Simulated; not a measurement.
System: Os.

Computed with an electronic-structure code: structures of one element relaxed from several starts, energies per atom over the lowest found; plane waves with PAW datasets, scalar-relativistic, 0 K, zero pressure, differences under 4 meV/atom not resolved, mostly without spin and no moment found where it was tried; k meshes differ from cell to cell, which blurs steps of a few meV. Level: PBEsol.

| setting | value |
| --- | --- |
| wave cutoff | 420 eV |

The lowest cell of each common structure type is shown, the nine lowest types at most, among those that were run; symmetric cells are held by their symmetry and may be saddle points.

Describe the result: the energies of relaxed structures above the lowest found. The cases: omega; A15; beta-tin; simple hexagonal; dhcp; hcp; 9R (Sm type); bcc; fcc.

The lowest is hcp; among the types shown, next comes 9R (Sm type), from 45.7 meV/atom up. In rising order: hcp (0.0); 9R (Sm type) (45.7); dhcp (103.1); fcc (139.2); omega (374.3); A15 (656.5); bcc (925.0); simple hexagonal (1211.3); beta-tin (1287.0), in meV/atom.

```tsv
structure	energy above the lowest (meV/atom)	volume per atom (Å³)
omega	374.3	14.27
A15	656.5	14.37
beta-tin	1287.0	15.65
simple hexagonal	1211.3	15.31
dhcp	103.1	13.94
hcp	0.0	13.89
9R (Sm type)	45.7	13.92
bcc	925.0	14.35
fcc	139.2	13.94
```

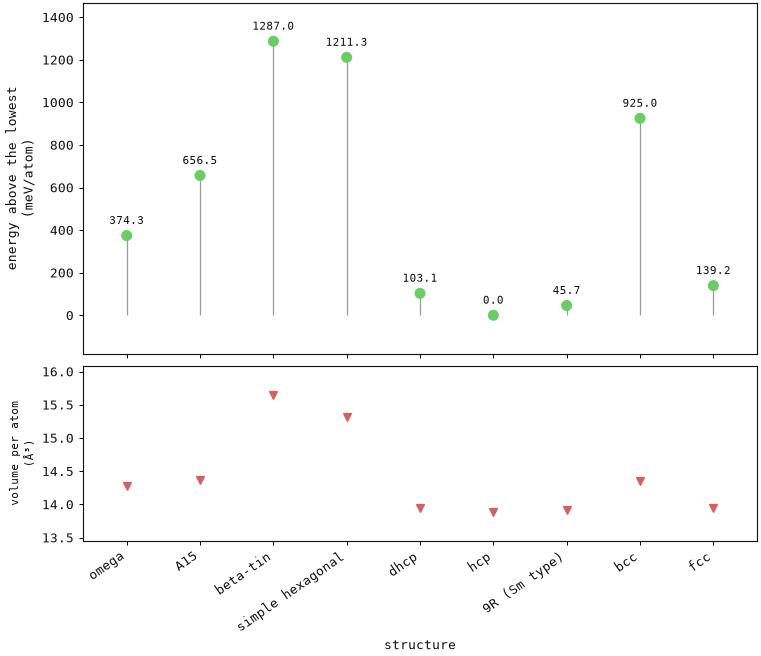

Note: the lowest cell of this level need not be the phase observed; 4 cells of other types, from 249 meV/atom up, lie in this range and aren't shown; no spin-orbit coupling, which matters for this element.

Cost: 17 timed runs behind this (PBEsol cell relaxation) took 2.5 s to 9.2 min of wall time each (median 74 s), on 1 to 4 threads of Intel Xeon 6975P-C (Granite Rapids), where recorded. Some hosts were shared with other jobs. The program was a development build.
